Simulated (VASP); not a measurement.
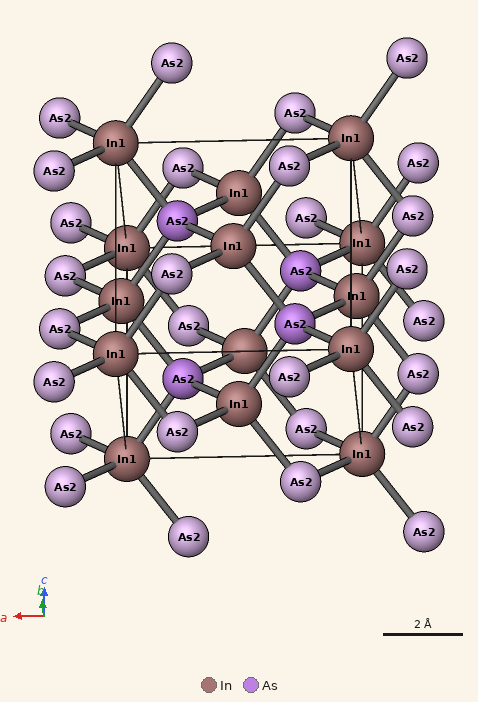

Figure 1. The structure (ball-and-stick view of the cell 4 times as large as that of the calculation, set on its symmetry axes, seen at an oblique angle; neighbours outside the cell are drawn fainter; atoms are numbered from 1 in the order of the input). An atom can appear more than once, as a periodic image.

## InAs: optical-spectrum calculation (part 1 of 3)

InAs (F-43m, 2 atoms in the cell), computed with Kohn-Sham DFT of a periodic cell, LDA, VASP PAW LDA potentials, recommended, no spin polarisation (VASP 6.6.1).

The structure derives from an entry of the Crystallography Open Database.

**OSZICAR**
```
N       E                     dE             d eps       ncg     rms          rms(c)
DAV:   1     0.167285620828E+03    0.16729E+03   -0.52692E+03 14716   0.341E+02
DAV:   2     0.157503600609E+02   -0.15154E+03   -0.12651E+03 12769   0.151E+02
DAV:   3    -0.860465668700E+01   -0.24355E+02   -0.23751E+02 13992   0.408E+01
DAV:   4    -0.934000368074E+01   -0.73535E+00   -0.73439E+00 14403   0.716E+00
DAV:   5    -0.934656797811E+01   -0.65643E-02   -0.65636E-02 14039   0.721E-01    0.478E+00
DAV:   6    -0.907481636445E+01    0.27175E+00   -0.12473E-01 17957   0.292E+00    0.238E+00
DAV:   7    -0.903416213519E+01    0.40654E-01   -0.28208E-02 18190   0.734E-01    0.797E-01
DAV:   8    -0.903005097215E+01    0.41112E-02   -0.50629E-03 16792   0.278E-01    0.833E-02
DAV:   9    -0.903004350377E+01    0.74684E-05   -0.23459E-04 16591   0.596E-02    0.633E-02
DAV:  10    -0.903005937360E+01   -0.15870E-04   -0.12642E-05 17760   0.216E-02    0.263E-02
DAV:  11    -0.903006371871E+01   -0.43451E-05   -0.19791E-06 13855   0.652E-03    0.277E-03
DAV:  12    -0.903006387681E+01   -0.15811E-06   -0.63428E-08 14583   0.750E-04    0.117E-03
DAV:  13    -0.903006387520E+01    0.16128E-08   -0.66531E-09  9544   0.417E-04
   1 F= -.90300639E+01 E0= -.90300583E+01  d E =-.112436E-04
 imaginary and real dielectric function
```

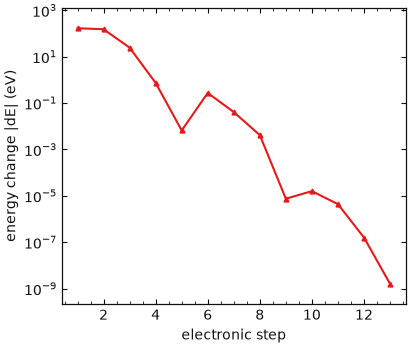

Figure 2. Convergence of the self-consistent field: energy change |dE| against the electronic step. It takes 13 electronic steps. The density is held fixed in the first few steps, and dE rises again when its update begins.

**Parts of OUTCAR**
```
SYSTEM = InAs
   PREC = Accurate
   ENCUT = 520
   EDIFF = 1E-7
   ISMEAR = 0
   LREAL = .False.
   LASPH = .True.
   NELM = 100
   ISIF = 2

 ion  position               nearest neighbor table
   1  0.000  0.000  0.000-   2 2.61   2 2.61   2 2.61   2 2.61
   2  0.250  0.250  0.250-   1 2.61   1 2.61   1 2.61   1 2.61

  LATTYP: Found a face centered cubic cell.
 ALAT       =     6.0312646392

  Lattice vectors:

 A1 = (   0.0000000000,   3.0156323196,   3.0156323196)
 A2 = (   3.0156323196,   0.0000000000,   3.0156323196)
 A3 = (   3.0156323196,   3.0156323196,   0.0000000000)

Analysis of symmetry for initial positions (statically):
=====================================================================
 Subroutine PRICEL returns:
 Original cell was already a primitive cell.

 Routine SETGRP: Setting up the symmetry group for a
 face centered cubic supercell.

 Subroutine GETGRP returns: Found 24 space group operations
 (whereof 24 operations were pure point group operations)
 out of a pool of 48 trial point group operations.

The static configuration has the point symmetry T_d .

Analysis of symmetry for dynamics (positions and initial velocities):
=====================================================================
 Subroutine PRICEL returns:
 Original cell was already a primitive cell.

 Routine SETGRP: Setting up the symmetry group for a
 face centered cubic supercell.

 Subroutine GETGRP returns: Found 24 space group operations
 (whereof 24 operations were pure point group operations)
 out of a pool of 48 trial point group operations.

The dynamic configuration has the point symmetry T_d .

 Subroutine INISYM returns: Found 24 space group operations
 (whereof 24 operations are pure point group operations),
 and found     1 'primitive' translations

----------------------------------------------------------------------------------------

                                     Primitive cell

  volume of cell :      54.8486

  direct lattice vectors                    reciprocal lattice vectors
     0.000000000  3.015632320  3.015632320    -0.165802706  0.165802706  0.165802706
     3.015632320  0.000000000  3.015632320     0.165802706 -0.165802706  0.165802706
     3.015632320  3.015632320  0.000000000     0.165802706  0.165802706 -0.165802706

  length of vectors
     4.264748126  4.264748126  4.264748126     0.287178711  0.287178711  0.287178711

  position of ions in fractional coordinates (direct lattice)
     0.000000000  0.000000000  0.000000000
     0.250000000  0.250000000  0.250000000

  ion indices of the primitive-cell ions
   primitive index   ion index
                 1           1
                 2           2

----------------------------------------------------------------------------------------

 KPOINTS: Automatic mesh

Automatic generation of k-mesh.
 Grid dimensions read from file:
 generate k-points for:   14   14   14

 Generating k-lattice:

  Cartesian coordinates                     Fractional coordinates (reciprocal lattice)
    -0.011843050  0.011843050  0.011843050     0.071428571  0.000000000  0.000000000
     0.011843050 -0.011843050  0.011843050     0.000000000  0.071428571  0.000000000
     0.011843050  0.011843050 -0.011843050     0.000000000  0.000000000  0.071428571

  Length of vectors
     0.020512765  0.020512765  0.020512765

  Shift w.r.t. Gamma in fractional coordinates (k-lattice)
     0.000000000  0.000000000  0.000000000

 Subroutine IBZKPT returns following result:
 ===========================================

 Found    104 irreducible k-points:

 Following reciprocal coordinates:
            Coordinates               Weight
  0.000000  0.000000  0.000000      1.000000
  0.071429  0.000000  0.000000      8.000000
  0.142857  0.000000  0.000000      8.000000
  0.214286  0.000000  0.000000      8.000000
  0.285714  0.000000  0.000000      8.000000
  0.357143  0.000000  0.000000      8.000000
  0.428571  0.000000  0.000000      8.000000
  0.500000  0.000000  0.000000      4.000000
  0.071429  0.071429  0.000000      6.000000
  0.142857  0.071429  0.000000     24.000000
  0.214286  0.071429  0.000000     24.000000
  0.285714  0.071429  0.000000     24.000000
  0.357143  0.071429  0.000000     24.000000
  0.428571  0.071429  0.000000     24.000000
  0.500000  0.071429  0.000000     24.000000
 -0.428571  0.071429  0.000000     24.000000
 -0.357143  0.071429  0.000000     24.000000
 -0.285714  0.071429  0.000000     24.000000
 -0.214286  0.071429  0.000000     24.000000
 -0.142857  0.071429  0.000000     24.000000
 -0.071429  0.071429  0.000000     12.000000
  0.142857  0.142857  0.000000      6.000000
  0.214286  0.142857  0.000000     24.000000
  0.285714  0.142857  0.000000     24.000000
 [... further k-points ...]
   k-points           NKPTS =    104   k-points in BZ     NKDIM =    104   number of bands    NBANDS=     57
   number of dos      NEDOS =   2000   number of ions     NIONS =      2
   total plane-waves  NPLWV =  32768
   dimension x,y,z NGX =    32 NGY =   32 NGZ =   32
   dimension x,y,z NGXF=    64 NGYF=   64 NGZF=   64
   ions per type =               1   1
   NGX,Y,Z   is equivalent  to a cutoff of  12.47, 12.47, 12.47 a.u.
   NGXF,Y,Z  is equivalent  to a cutoff of  24.95, 24.95, 24.95 a.u.
 SYSTEM =  InAs
   PREC   = accura    normal or accurate (medium, high low for compatibility)
   ISTART =      0    job   : 0-new  1-cont  2-samecut
   ICHARG =      2    charge: 1-file 2-atom 10-const
   ISPIN  =      1    spin polarized calculation?
   LNONCOLLINEAR =      F non collinear calculations
   LSORBIT =      F    spin-orbit coupling
   LASPH  =      T    aspherical Exc in radial PAW
   ENCUT  =  520.0 eV  38.22 Ry    6.18 a.u.   7.93  7.93  7.93*2*pi/ulx,y,z
   NELM   =    100;   NELMIN=  2; NELMDL= -5     # of ELM steps
   EDIFF  = 0.1E-06   stopping-criterion for ELM
   LREAL  =      F    real-space projection
   EDIFFG = 0.1E-05   stopping-criterion for IOM
   NSW    =      0    number of steps for IOM
   IBRION =     -1    ionic relax: 0-MD 1-quasi-New 2-CG
   NFREE  =      0    steps in history (QN), initial steepest desc. (CG)
   ISIF   =      2    stress and relaxation
   ISYM   =      2    0-nonsym 1-usesym 2-fastsym
   POTIM  = 0.5000    time-step for ionic-motion
   TEBEG  =    0.0;   TEEND  =   0.0 temperature during run
   PSTRESS=    0.0 pullay stress
   NELECT =      18.0000    total number of electrons
   NUPDOWN=      -1.0000    fix difference up-down
   EMIN   =  10.00;   EMAX   =-10.00  energy-range for DOS
   EFERMI =   0.00;   METHOD = LEGACY
   ISMEAR =     0;   SIGMA  =   0.02  broadening in eV -4-tet -1-fermi 0-gaus
   EFERMI_NEDOS =   21; number of points for ismear=-14 and -15
   IALGO  =     38    algorithm
   IMIX   =      4    mixing-type and parameters
     AMIX     =   0.40;   BMIX     =  1.00
     AMIX_MAG =   1.60;   BMIX_MAG =  1.00
  volume/ion in A,a.u.               =      27.42       185.07
  Fermi-wavevector in a.u.,A,eV,Ry     =   1.129217  2.133910 17.349201  1.275130
  Thomas-Fermi vector in A             =   2.265909
   LORBIT       =      0    0 simple, 1 ext, 2 COOP (PROOUT), +10 PAW based schemes
   GGA     = CA    functional components
   LHFCALC =     F    Hartree Fock is set to
   AEXX    =    0.0000 exact exchange contribution
   IVDW    =     0    specifies the selected vdW correction
   LEPSILON=     F    determine dielectric tensor
   LRPA    =     F    only Hartree local field effects (RPA)
 non-spin polarized calculation
 Gauss-broadening in eV      SIGMA  =   0.02
  energy-cutoff  :      520.00
  volume of cell :       54.85
 maximum number of plane-waves:      1492
   NGX = 15   NGY = 15   NGZ = 15

 number of electron      17.9999992 magnetization

 Free energy of the ion-electron system (eV)
  ---------------------------------------------------
  ext. energy  EPLUGINS =         0.00000000
  ---------------------------------------------------
  free energy    TOTEN  =        -9.03006388 eV

  energy without entropy =       -9.03005263  energy(sigma->0) =       -9.03005825

 E-fermi :   4.4234     XC(G=0):  -9.4459     alpha+bet :-10.1799

 val. band max:        4.4173520629   @ k =   0.0000   0.0000   0.0000
 cond. band min:       5.0524595600   @ k =   0.0714   0.0000   0.0000
 fundamental gap:      0.6351074971
 Fermi energy:         4.4234433270

 k-point     1 :       0.0000    0.0000    0.0000
  band No.  band energies     occupation
      1      -9.9552      2.00000
      2      -9.9552      2.00000
      3      -9.9552      2.00000
      4      -9.8233      2.00000
      5      -9.8233      2.00000
      6      -7.5479      2.00000
      7       4.0628      2.00000
      8       4.4174      1.33334
      9       4.4174      1.33334
     10       4.4174      1.33333
     11       8.2441      0.00000
     12       8.2441      0.00000
     13       8.2441      0.00000
     14      11.7273      0.00000
     15      14.1559      0.00000
     16      14.1559      0.00000
     17      14.7496      0.00000
     18      14.7496      0.00000
     19      14.7496      0.00000
     20      17.1597      0.00000
     21      26.8130      0.00000

 k-point     2 :       0.0714    0.0000    0.0000
  band No.  band energies     occupation
      1      -9.9627      2.00000
      2      -9.9531      2.00000
      3      -9.9531      2.00000
      4      -9.8234      2.00000
      5      -9.8234      2.00000
      6      -7.4932      2.00000
      7       3.2382      2.00000
      8       4.3469      2.00000
      9       4.3469      2.00000
     10       5.0525      0.00000
     11       8.2549      0.00000
     12       8.3470      0.00000
     13       8.3470      0.00000
     14      12.0633      0.00000
     15      13.6197      0.00000
     16      13.6197      0.00000
     17      14.4670      0.00000
     18      15.4754      0.00000
     19      15.4754      0.00000
     20      17.6606      0.00000
     21      25.6117      0.00000

 k-point     3 :       0.1429    0.0000    0.0000
  band No.  band energies     occupation
      1      -9.9831      2.00000
      2      -9.9474      2.00000
      3      -9.9474      2.00000
      4      -9.8235      2.00000
      5      -9.8235      2.00000
      6      -7.3336      2.00000
      7       2.1868      2.00000
      8       4.1674      2.00000
      9       4.1674      2.00000
     10       5.4953      0.00000
     11       8.4781      0.00000
     12       8.5999      0.00000
     13       8.5999      0.00000
     14      12.7244      0.00000
     15      13.1051      0.00000
     16      13.1051      0.00000
     17      14.1941      0.00000
     18      16.5816      0.00000
     19      16.5816      0.00000
     20      18.7759      0.00000
     21      23.8577      0.00000

 k-point     4 :       0.2143    0.0000    0.0000
  band No.  band energies     occupation
      1     -10.0110      2.00000
      2      -9.9398      2.00000
      3      -9.9398      2.00000
      4      -9.8229      2.00000
      5      -9.8229      2.00000
      6      -7.0829      2.00000
      7       1.1354      2.00000
      8       3.9427      2.00000
      9       3.9427      2.00000
     10       5.5777      0.00000
     11       8.8701      0.00000
     12       8.8701      0.00000
     13       9.0773      0.00000
     14      12.7549      0.00000
     15      12.9075      0.00000
     16      12.9075      0.00000
     17      14.9582      0.00000
     18      17.8345      0.00000
     19      17.8345      0.00000
     20      20.1696      0.00000
     21      22.1188      0.00000

 k-point     5 :       0.2857    0.0000    0.0000
  band No.  band energies     occupation
      1     -10.0403      2.00000
      2      -9.9323      2.00000
      3      -9.9323      2.00000
      4      -9.8212      2.00000
      5      -9.8212      2.00000
      6      -6.7668      2.00000
      7       0.1584      2.00000
      8       3.7266      2.00000
      9       3.7266      2.00000
     10       5.4825      0.00000
     11       9.0327      0.00000
     12       9.0327      0.00000
     13       9.9037      0.00000
     14      12.4778      0.00000
     15      13.1152      0.00000
     16      13.1152      0.00000
     17      16.3128      0.00000
     18      19.1783      0.00000
     19      19.1783      0.00000
     20      20.4933      0.00000
     21      20.4933      0.00000

 [... the levels of 18 k-points are left out ...]

 k-point    24 :       0.2857    0.1429    0.0000
  band No.  band energies     occupation
      1     -10.0452      2.00000
      2      -9.9267      2.00000
      3      -9.9234      2.00000
      4      -9.8338      2.00000
      5      -9.8148      2.00000
      6      -6.8123      2.00000
      7       0.6211      2.00000
      8       3.1608      2.00000
      9       3.2654      2.00000
     10       6.6441      0.00000
     11       7.6650      0.00000
     12       9.6820      0.00000
     13       9.8919      0.00000
     14      11.8520      0.00000
     15      14.0974      0.00000
     16      14.1976      0.00000
     17      15.8973      0.00000
     18      17.4016      0.00000
     19      18.5661      0.00000
     20      20.3923      0.00000
     21      20.4445      0.00000

 [... further k-points ...]

 [bands above 21 left out]

------------------------ aborting loop because EDIFF is reached ----------------------------------------

  FORCE on cell =-STRESS in cart. coord.  units (eV):
  Direction    XX          YY          ZZ          XY          YZ          ZX
  --------------------------------------------------------------------------------------
  -------------------------------------------------------------------------------------
  Total       -0.0022613     -0.0022613     -0.0022613      0.0000000      0.0000000     -0.0000000
  in kB       -0.0660554     -0.0660554     -0.0660554      0.0000000      0.0000000     -0.0000000
  external PRESSURE =      -0.0660554 kB  Pullay stress =       0.0000000 kB

 VOLUME and BASIS-vectors are now :
 -----------------------------------------------------------------------------
  energy-cutoff  :      520.00
  volume of cell :       54.85
      direct lattice vectors                 reciprocal lattice vectors
     0.000000000  3.015632320  3.015632320    -0.165802706  0.165802706  0.165802706
     3.015632320  0.000000000  3.015632320     0.165802706 -0.165802706  0.165802706
     3.015632320  3.015632320  0.000000000     0.165802706  0.165802706 -0.165802706

 POSITION                                       TOTAL-FORCE (eV/Angst)
 -----------------------------------------------------------------------------------
      0.00000      0.00000      0.00000        -0.000000     -0.000000     -0.000000
      1.50782      1.50782      1.50782         0.000000      0.000000      0.000000
 -----------------------------------------------------------------------------------
    total drift:                               -0.000000     -0.000000     -0.000000

  FREE ENERGIE OF THE ION-ELECTRON SYSTEM (eV)
  ---------------------------------------------------
  free  energy   TOTEN  =        -9.0300638752 eV

  energy  without entropy=       -9.0300526316  energy(sigma->0) =       -9.03005825
```

Cost: the VASP run behind this (2 atoms in its input) took 2.7 min (wall time) on one MPI rank of AMD EPYC 9R45 (Zen 5). The command was `mpirun -np 1 vasp_std > vasp.out`. The host was shared with other jobs, which can slow a run.
